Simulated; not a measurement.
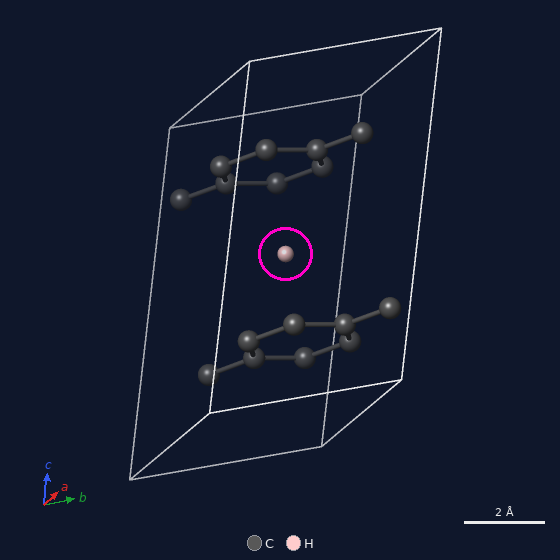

The figure gives a ball-and-stick picture of the atoms, viewed from a general direction. The lines enclose the supercell; boundary atoms appear with their images. The host is C, in a cell of 16 sites, and the cell is neutral. A ring marks the defect's site.

> What kind of defect was put in?

An interstitial hydrogen atom. It has no bonds drawn to it.

The atoms were relaxed in the host's cell with the program, DFT PBE, scalar-relativistic, plane waves, PAW.

The PBE relaxation behind this (17 atoms in its input) needed 88 s (wall time) on 4 threads of Arm Neoverse V1, with a peak memory of 1 GiB. The machine was shared with other jobs. The program was a development build.
